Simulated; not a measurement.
# Run report: SnO2, geometry relaxation (part 2 of 3)

The same run, continued: SnO2 (slab, 24 atoms in the cell); DFT PBE, scalar-relativistic, plane waves, PAW, no spin polarisation; cutoff 420 eV, 3×2×1 k-mesh, Gaussian smearing of 0.05 eV. The structure derives from an entry of the Crystallography Open Database. The input holds or restrains some coordinates. It belongs to a series of runs on one base structure; here: clean slab, lower planes held.

Geometry of the input (Å; fractional positions):
```
6.4760  0.0000  0.0000
0.0000  6.8274  0.0000
0.0000  0.0000  22.0545
O  0.0000  0.0000  0.3627
O  0.5000  0.0000  0.3627
Sn 0.0000  0.5000  0.4226
Sn 0.5000  0.5000  0.4226
Sn 0.2500  0.0000  0.4226
Sn 0.7500  0.0000  0.4226
O  0.2500  0.3066  0.4226
O  0.7500  0.3066  0.4226
O  0.2500  0.6934  0.4226
O  0.7500  0.6934  0.4226
O  0.0000  0.0000  0.4825
O  0.5000  0.0000  0.4825
O  0.0000  0.5000  0.5175
O  0.5000  0.5000  0.5175
Sn 0.0000  0.0000  0.5774
Sn 0.5000  0.0000  0.5774
Sn 0.2500  0.5000  0.5774
Sn 0.7500  0.5000  0.5774
O  0.2500  0.8066  0.5774
O  0.7500  0.8066  0.5774
O  0.2500  0.1934  0.5774
O  0.7500  0.1934  0.5774
O  0.0000  0.5000  0.6373
O  0.5000  0.5000  0.6373
```

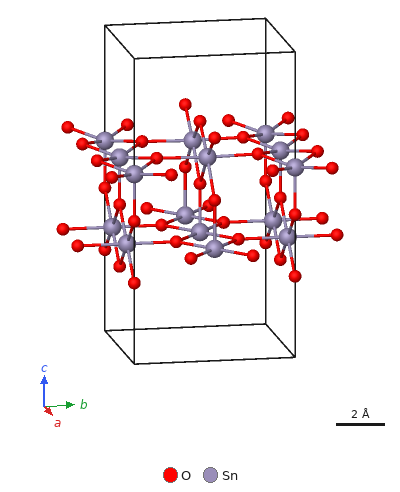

**Figure 1.** The geometry at step 3 of the log (ball-and-stick view of the cell of the calculation, with the vacuum cut short, seen slightly off an axis; bonded neighbours outside the cell are drawn too).

The program's output, continued:
```
SCF iter   1: F=—  HF=-57265.692595 eV  |F-HF|=—  |Δ(HF+E_count)|=         —  Δρ=1.07e-2  dr2=8.56e-1  ethr=4.09e-4  p=0.000 e·Å  D=6.52e-6 V/Å  ΔV_dip=-0.00 eV  dr2_dipole=3.26e-2  V_vac-E_F(+/−)=6.65/6.65 eV  ⟨swp⟩=1.2  Hψ=1900  notcnv=0  defer=75
efield: sawtooth ramp at fractional position 0.9800 (handed on by an earlier solve), width 0.0400; the density the first Hamiltonian is built on has a dipole p = 0.000 e·Å; the dipole correction subtracts the counter field D = 6.52e-6 V/Å, which shifts the + side's vacuum level by -0.00 eV against the − side's; the planar-averaged density in the ramp window peaks in size at 1.6e-6 e/Å³
preconditioner: auto → Resta (q_TF=auto, 2.109 Å⁻¹)  ε∞=1.9  [insulator: Δε(μ)=0.365 eV  Ē_g=17.909 eV  σ=0.050 eV  W_gap=1.00  n_scr=146 (ndim 8)  ℏωp=17.1 eV  f_vac=0.650  D(μ)=0.00/eV (n_scr^D=0)  ε∞_Penn≈1.9  vacuum switching on, ρ_ref=2.3e-2 e/Å³]
SCF iter   2: F=—  HF=-57265.473297 eV  |F-HF|=—  |Δ(HF+E_count)|=   2.19e-1  Δρ=5.54e-3  dr2=1.84e-1  ethr=4.09e-4  p=-0.155 e·Å  D=-2.87e-2 V/Å  ΔV_dip=0.63 eV  dr2_dipole=9.97e-3  V_vac-E_F(+/−)=7.09/6.46 eV  ⟨swp⟩=2.8  Hψ=673  notcnv=0  defer=75
SCF iter   3: F=—  HF=-57265.457017 eV  |F-HF|=—  |Δ(HF+E_count)|=   1.63e-2  Δρ=3.75e-3  dr2=1.56e-1  ethr=8.83e-5  p=-0.050 e·Å  D=-9.33e-3 V/Å  ΔV_dip=0.21 eV  dr2_dipole=1.92e-2  V_vac-E_F(+/−)=6.82/6.61 eV  ⟨swp⟩=2.0  Hψ=816  notcnv=0  defer=76
SCF iter   4: F=—  HF=-57265.440198 eV  |F-HF|=—  |Δ(HF+E_count)|=   1.68e-2  Δρ=2.05e-3  dr2=4.99e-2  ethr=7.48e-5  p=-0.125 e·Å  D=-2.32e-2 V/Å  ΔV_dip=0.51 eV  dr2_dipole=4.51e-3  V_vac-E_F(+/−)=7.03/6.52 eV  ⟨swp⟩=2.0  Hψ=664  notcnv=0  defer=76
SCF iter   5: F=—  HF=-57265.433012 eV  |F-HF|=—  |Δ(HF+E_count)|=   7.19e-3  Δρ=5.14e-4  dr2=1.46e-3  ethr=2.40e-5  p=-0.103 e·Å  D=-1.92e-2 V/Å  ΔV_dip=0.42 eV  dr2_dipole=8.95e-6  V_vac-E_F(+/−)=7.02/6.59 eV  ⟨swp⟩=2.2  Hψ=647  notcnv=0  defer=72
SCF iter   6: F=—  HF=-57265.433120 eV  |F-HF|=—  |Δ(HF+E_count)|=   1.08e-4  Δρ=1.71e-4  dr2=1.95e-4  ethr=7.02e-7  p=-0.104 e·Å  D=-1.92e-2 V/Å  ΔV_dip=0.42 eV  dr2_dipole=4.69e-6  V_vac-E_F(+/−)=7.02/6.59 eV  ⟨swp⟩=2.0  Hψ=646  notcnv=0  defer=72
SCF iter   7: F=—  HF=-57265.433177 eV  |F-HF|=—  |Δ(HF+E_count)|=   5.71e-5  Δρ=1.03e-4  dr2=1.24e-4  ethr=9.38e-8  p=-0.102 e·Å  D=-1.89e-2 V/Å  ΔV_dip=0.42 eV  dr2_dipole=3.76e-6  V_vac-E_F(+/−)=7.01/6.60 eV  ⟨swp⟩=2.2  Hψ=733  notcnv=0  defer=72
SCF iter   8: F=-57265.433175 eV  HF=-57265.433173 eV  |F-HF|=1.58e-6  |Δ(HF+E_count)|=   3.86e-6  Δρ=3.63e-5  dr2=6.75e-6  ethr=4.81e-8  p=-0.103 e·Å  D=-1.91e-2 V/Å  ΔV_dip=0.42 eV  dr2_dipole=4.22e-8  V_vac-E_F(+/−)=7.01/6.59 eV  ⟨swp⟩=26.0  Hψ=6118  notcnv=0
SCF 2 converged in 8 iterations: F = -57265.433175 eV  dr2 = 6.75e-6
  greatest PAW one-centre occupation: 0.996 electrons in one spin orbital (limit 2), on the Sn atom at site 15 (counted from 0), in its partial waves of l = 2
relax step   2: F+E_penalty+E_count = -57265.43317469 eV  Δ(F+E_penalty+E_count) = -9.174e-1 eV  max|allowed force component| = 9.178e-1 eV/Å  Δτ_max = 0.1771 Å  (8 SCF iters, dr2 threshold 1.00e-4 eV, accepted)
SCF iter   1: F=—  HF=-57265.522196 eV  |F-HF|=—  |Δ(HF+E_count)|=         —  Δρ=2.66e-3  dr2=5.80e-2  ethr=2.09e-4  p=-0.103 e·Å  D=-1.91e-2 V/Å  ΔV_dip=0.42 eV  dr2_dipole=2.04e-3  V_vac-E_F(+/−)=7.04/6.62 eV  ⟨swp⟩=3.8  Hψ=1009  notcnv=0  defer=72
efield: sawtooth ramp at fractional position 0.9800 (handed on by an earlier solve), width 0.0400; the density the first Hamiltonian is built on has a dipole p = -0.103 e·Å; the dipole correction subtracts the counter field D = -1.91e-2 V/Å, which shifts the + side's vacuum level by +0.42 eV against the − side's; the planar-averaged density in the ramp window peaks in size at 1.7e-6 e/Å³
preconditioner: auto → Resta (q_TF=auto, 2.109 Å⁻¹)  ε∞=1.9  [insulator: Δε(μ)=0.465 eV  Ē_g=17.965 eV  σ=0.050 eV  W_gap=1.00  n_scr=146 (ndim 8)  ℏωp=17.1 eV  f_vac=0.652  D(μ)=0.00/eV (n_scr^D=0)  ε∞_Penn≈1.9  vacuum switching on, ρ_ref=2.3e-2 e/Å³]
SCF iter   2: F=—  HF=-57265.502962 eV  |F-HF|=—  |Δ(HF+E_count)|=   1.92e-2  Δρ=1.11e-3  dr2=8.24e-3  ethr=2.79e-5  p=-0.058 e·Å  D=-1.07e-2 V/Å  ΔV_dip=0.24 eV  dr2_dipole=2.74e-7  V_vac-E_F(+/−)=6.87/6.63 eV  ⟨swp⟩=2.0  Hψ=817  notcnv=0  defer=72
SCF iter   3: F=—  HF=-57265.501130 eV  |F-HF|=—  |Δ(HF+E_count)|=   1.83e-3  Δρ=6.30e-4  dr2=3.01e-3  ethr=3.96e-6  p=-0.057 e·Å  D=-1.06e-2 V/Å  ΔV_dip=0.23 eV  dr2_dipole=1.34e-6  V_vac-E_F(+/−)=6.86/6.63 eV  ⟨swp⟩=2.0  Hψ=658  notcnv=0  defer=72
SCF iter   4: F=—  HF=-57265.500621 eV  |F-HF|=—  |Δ(HF+E_count)|=   5.09e-4  Δρ=2.58e-4  dr2=5.57e-4  ethr=1.45e-6  p=-0.058 e·Å  D=-1.08e-2 V/Å  ΔV_dip=0.24 eV  dr2_dipole=3.59e-5  V_vac-E_F(+/−)=6.86/6.62 eV  ⟨swp⟩=2.0  Hψ=660  notcnv=0  defer=72
SCF iter   5: F=—  HF=-57265.500558 eV  |F-HF|=—  |Δ(HF+E_count)|=   6.29e-5  Δρ=9.52e-5  dr2=7.83e-5  ethr=2.68e-7  p=-0.054 e·Å  D=-1.01e-2 V/Å  ΔV_dip=0.22 eV  dr2_dipole=7.81e-6  V_vac-E_F(+/−)=6.85/6.62 eV  ⟨swp⟩=2.2  Hψ=658  notcnv=0  defer=72
SCF iter   6: F=-57265.500546 eV  HF=-57265.500556 eV  |F-HF|=1.00e-5  |Δ(HF+E_count)|=   2.02e-6  Δρ=4.73e-5  dr2=1.70e-5  ethr=2.53e-8  p=-0.056 e·Å  D=-1.03e-2 V/Å  ΔV_dip=0.23 eV  dr2_dipole=6.97e-7  V_vac-E_F(+/−)=6.85/6.62 eV  ⟨swp⟩=25.2  Hψ=6230  notcnv=0
SCF 3 converged in 6 iterations: F = -57265.500546 eV  dr2 = 1.70e-5
relax step   3: F+E_penalty+E_count = -57265.50054588 eV  Δ(F+E_penalty+E_count) = -6.737e-2 eV  max|allowed force component| = 7.837e-2 eV/Å  Δτ_max = 0.0416 Å  (6 SCF iters, dr2 threshold 5.26e-5 eV, accepted)
SCF iter   1: F=—  HF=-57265.501821 eV  |F-HF|=—  |Δ(HF+E_count)|=         —  Δρ=4.64e-4  dr2=1.47e-3  ethr=7.49e-6  p=-0.056 e·Å  D=-1.03e-2 V/Å  ΔV_dip=0.23 eV  dr2_dipole=3.05e-7  V_vac-E_F(+/−)=6.85/6.62 eV  ⟨swp⟩=2.0  Hψ=892  notcnv=0  defer=48
efield: sawtooth ramp at fractional position 0.9800 (handed on by an earlier solve), width 0.0400; the density the first Hamiltonian is built on has a dipole p = -0.056 e·Å; the dipole correction subtracts the counter field D = -1.03e-2 V/Å, which shifts the + side's vacuum level by +0.23 eV against the − side's; the planar-averaged density in the ramp window peaks in size at 1.8e-6 e/Å³
preconditioner: auto → Resta (q_TF=auto, 2.109 Å⁻¹)  ε∞=1.9  [insulator: Δε(μ)=0.465 eV  Ē_g=17.952 eV  σ=0.050 eV  W_gap=1.00  n_scr=146 (ndim 8)  ℏωp=17.1 eV  f_vac=0.651  D(μ)=0.00/eV (n_scr^D=0)  ε∞_Penn≈1.9  vacuum switching on, ρ_ref=2.3e-2 e/Å³]
SCF iter   2: F=—  HF=-57265.501493 eV  |F-HF|=—  |Δ(HF+E_count)|=   3.28e-4  Δρ=2.55e-4  dr2=6.79e-4  ethr=7.05e-7  p=-0.056 e·Å  D=-1.03e-2 V/Å  ΔV_dip=0.23 eV  dr2_dipole=7.68e-5  V_vac-E_F(+/−)=6.85/6.63 eV  ⟨swp⟩=2.5  Hψ=797  notcnv=0  defer=49
SCF iter   3: F=—  HF=-57265.501429 eV  |F-HF|=—  |Δ(HF+E_count)|=   6.40e-5  Δρ=1.74e-4  dr2=3.39e-4  ethr=3.26e-7  p=-0.062 e·Å  D=-1.15e-2 V/Å  ΔV_dip=0.25 eV  dr2_dipole=3.99e-5  V_vac-E_F(+/−)=6.88/6.62 eV  ⟨swp⟩=2.0  Hψ=649  notcnv=0  defer=49
SCF iter   4: F=—  HF=-57265.501381 eV  |F-HF|=—  |Δ(HF+E_count)|=   4.79e-5  Δρ=6.18e-5  dr2=2.88e-5  ethr=1.63e-7  p=-0.060 e·Å  D=-1.11e-2 V/Å  ΔV_dip=0.24 eV  dr2_dipole=5.32e-9  V_vac-E_F(+/−)=6.87/6.62 eV  ⟨swp⟩=2.0  Hψ=645  notcnv=0  defer=49
SCF iter   5: F=—  HF=-57265.501170 eV  |F-HF|=—  |Δ(HF+E_count)|=   2.12e-4  Δρ=3.10e-5  dr2=6.25e-6  ethr=1.38e-8  p=-0.060 e·Å  D=-1.11e-2 V/Å  ΔV_dip=0.24 eV  dr2_dipole=1.07e-7  V_vac-E_F(+/−)=6.87/6.62 eV  ⟨swp⟩=2.0  Hψ=853  notcnv=0  defer=49
SCF iter   6: F=—  HF=-57265.501169 eV  |F-HF|=—  |Δ(HF+E_count)|=   2.55e-7  Δρ=1.15e-5  dr2=5.80e-7  ethr=3.01e-9  p=-0.060 e·Å  D=-1.11e-2 V/Å  ΔV_dip=0.24 eV  dr2_dipole=9.93e-10  V_vac-E_F(+/−)=6.87/6.62 eV  ⟨swp⟩=2.0  Hψ=647  notcnv=0  defer=49
SCF iter   7: F=-57265.501169 eV  HF=-57265.501169 eV  |F-HF|=1.17e-8  |Δ(HF+E_count)|=   1.03e-7  Δρ=3.48e-6  dr2=6.57e-8  ethr=4.81e-11  p=-0.060 e·Å  D=-1.11e-2 V/Å  ΔV_dip=0.24 eV  dr2_dipole=6.82e-10  V_vac-E_F(+/−)=6.87/6.62 eV  ⟨swp⟩=18.0  Hψ=4779  notcnv=0
SCF 4 converged in 7 iterations: F = -57265.501169 eV  dr2 = 6.57e-8
relax step   4: F+E_penalty+E_count = -57265.50116943 eV  Δ(F+E_penalty+E_count) = -6.235e-4 eV  max|allowed force component| = 2.216e-2 eV/Å  Δτ_max = 0.0089 Å  (7 SCF iters, accepted)
WARN: The output density's exchange-correlation potential varies sharply where the density is thin. Do not read a vacuum level from v_tot or v_xc, or from such a field of the output density. On a cell that repeats whose density bears no net charge and no dipole along the vacuum's axis use v_es (v_loc + v_h of the components); under efield.dipole_correction with no amplitude use v_es + v_field, which holds any external_charges[].barrier, or the levels of the report's work_function block, which leave it out; under a non-zero efield.amplitude the vacuum is tilted and has no level; on a cell that repeats and bears such a dipole with no correction it is tilted too, and efield.dipole_correction with no amplitude gives each side of its ramp a level where efield: is served; in a cell that repeats whose density bears a net charge (total_charge, or a fill off its count) it is curved and has none; of a slab under crystal.periodic whose density bears no net charge use v_es, which has a level on each side, short of where the two are joined; of another it falls or rises all the way out and has none; of a slab beside external_charges read slab_vacuum_level instead, which it has where they leave it neutral. The grid or the basis barely resolves most such structure, and the values can differ between equally converged runs; as a rule a tighter scf.convergence.dr2_threshold does not remove it. Where the density itself ripples (under the LDA too) a higher basis.ecutwfc lessens it. The files hold the spikes' plane waves up to the density's cutoff. Files: v_tot_of_output_density and the like, and their columns of v_z.tsv (output.write_potential); v_xc_of_output_density and the like, and their columns of v_comp_z.tsv (output.write_potential_components). Measured: with its Gaussian average of σ = 0.25 Å subtracted twice, the exchange-correlation potential is over 0.1 eV at 42 of the grid points where the equally averaged density (valence and model cores) is under 1e-3 e/Å³, and 0.212 eV at the most among them, at an averaged density of 1.1e-6 e/Å³. The input density's (outcome.potential() and, of a run that writes arrays, v_tot and v_xc) is over 0.1 eV, so measured, at 46 points of its own thin density, 0.225 eV at the most. See output.write_potential in the manual, Limitations
SCF converged after 7 iterations
Free energy (F): -57265.501169 eV
Harris-Foulkes:  -57265.501169 eV  (|F-HF|=1.17e-8)
Internal energy: -57265.501169 eV  (E = F + TS)
E sigma→0 (E₀):  -57265.501169 eV
Fermi energy:    -1.655256 eV
Dipole field:    D = -0.011067 V/Å  (p = -0.059641 e·Å, saw-weighted, corrected)
Work function:   Φ+ = 6.8678 eV   Φ− = 6.6238 eV
Levels:          The Fermi level and band energies are counted from a zero that moves with the ramp; work functions are not
--- Per-component energies (eV) ---
  E_band       = -2911.474516
  E_kinetic    = 4294.541027
  E_local      = -172977.765769  (includes V_loc(G=0)·N_el)
  E_nonlocal   = 531.866295
  E_hartree    = 85508.404029
  E_xc         = -4211.946994
  E_vxc        = -2243.354910  (∫ρ·V_xc dr)
  E_paw        = -35697.154611  (= ΣΔE_a)
  E_vpaw       = -3533.685664  (= ΣTr[D̂ρ^β])
  E_aug_tail   = 0.038703  (compensation charges beyond the density's cutoff)
  E_efield     = 0.000330  (sawtooth field / dipole correction)
  E_vefield    = 0.073260  (∫n·V_field dr)
  E_ewald      = 65286.515819
  E_smearing   = -0.000000  (= −TS)
  E_closure    = -0.000000  (closes the sum)
  Σ components = -57265.501169   (vs F -57265.501169, Δ=0.00e0)
--- Forces (eV/Å), atoms counted from 1 ---
  atom   1  O     -0.00000000     0.00000000     1.29873911
  atom   2  O     -0.00000000     0.00000000     1.29873911
  atom   3  Sn     0.00000000    -0.00000000     2.45284219
  atom   4  Sn     0.00000000    -0.00000000     2.45284219
  atom   5  Sn    -0.00000000    -0.00000000    -3.22893258
  atom   6  Sn     0.00000000    -0.00000000    -3.22893258
  atom   7  O     -0.00000000     1.07258193    -0.76506224
  atom   8  O     -0.00000000     1.07258193    -0.76506224
  atom   9  O     -0.00000000    -1.07258193    -0.76506224
  atom  10  O     -0.00000000    -1.07258193    -0.76506224
  atom  11  O     -0.00000000     0.00000000     1.01699202
  atom  12  O      0.00000000     0.00000000     1.01699202
  atom  13  O      0.00000000    -0.00000000     0.02215726
  atom  14  O      0.00000000    -0.00000000     0.02215726
  atom  15  Sn    -0.00000000     0.00000000    -0.00769373
  atom  16  Sn     0.00000000     0.00000000    -0.00769373
  atom  17  Sn     0.00000000    -0.00000000    -0.00962862
  atom  18  Sn    -0.00000000    -0.00000000    -0.00962862
  atom  19  O      0.00000000     0.01033659    -0.00020919
  atom  20  O     -0.00000000     0.01033659    -0.00020919
  atom  21  O      0.00000000    -0.01033659    -0.00020919
  atom  22  O     -0.00000000    -0.01033659    -0.00020919
  atom  23  O      0.00000000     0.00000000    -0.01406696
  atom  24  O     -0.00000000     0.00000000    -0.01406696
  max |Σ_I F_I| component: 2.68e-4 eV/Å
--- Band table (eV) ---
  k-point 0: bands = ["-23.9016", "-23.8515", "-23.7665", "-23.7319", "-23.4461", "-23.4159", "-23.2358", "-23.2321", "-23.2166", "-23.1987", "-23.1838", "-23.1349", "-23.1157", "-23.1032", "-23.0680", "-23.0667", "-23.0402", "-23.0345", "-22.9702", "-22.8705", "-22.7618", "-22.6721", "-22.5802", "-22.4785", "-22.4722", "-22.2389", "-22.1403", "-22.0869", "-22.0619", "-22.0593", "-22.0468", "-21.9712", "-21.9327", "-21.8949", "-21.8743", "-21.8544", "-21.8402", "-21.8397", "-21.7521", "-21.6725", "-20.9588", "-20.0745", "-19.9760", "-19.8917", "-19.7446", "-19.6066", "-19.3882", "-19.3715", "-18.6893", "-18.6882", "-18.3652", "-18.3241", "-17.7966", "-17.4720", "-16.8369", "-16.6996", "-9.9645", "-9.8526", "-9.7911", "-9.5880", "-9.2373", "-8.4836", "-7.6820", "-7.3585", "-6.9617", "-6.8410", "-6.5192", "-6.4746", "-6.2027", "-6.0107", "-5.9254", "-5.8657", "-5.6679", "-5.4494", "-5.4108", "-5.2294", "-5.1589", "-5.1585", "-4.9682", "-4.9153", "-4.8823", "-4.6999", "-4.3047", "-4.2015", "-4.1413", "-4.0880", "-4.0629", "-4.0547", "-4.0504", "-3.7547", "-3.7356", "-3.6999", "-3.5272", "-3.0826", "-3.0169", "-2.7127", "-2.6459", "-2.6237", "-2.4519", "-2.3956", "-2.2176", "-2.1474", "-1.9395", "-1.8947", "-1.4262", "-0.5736", "0.2541", "1.6430", "1.8087", "1.9579", "2.5924", "3.2275", "3.5155", "3.8641", "3.9789", "4.0244", "4.0549", "4.4188", "4.4625", "4.8484", "5.1089", "5.7635", "5.8583", "5.9212", "6.4027", "6.5668", "6.8683", "7.1579"]
```

Cost: a run of the PBE relaxation behind this (24 atoms in its input) took 88 s on 4 threads of Arm Neoverse V1, with a peak memory of 2 GiB. Command: `dft run input.yaml --threads 4 --pin off --max-ram 10240MiB --backend cpu --events-out ev --progress --plain --runs-dir out`. The host was shared, and the program was a development build.
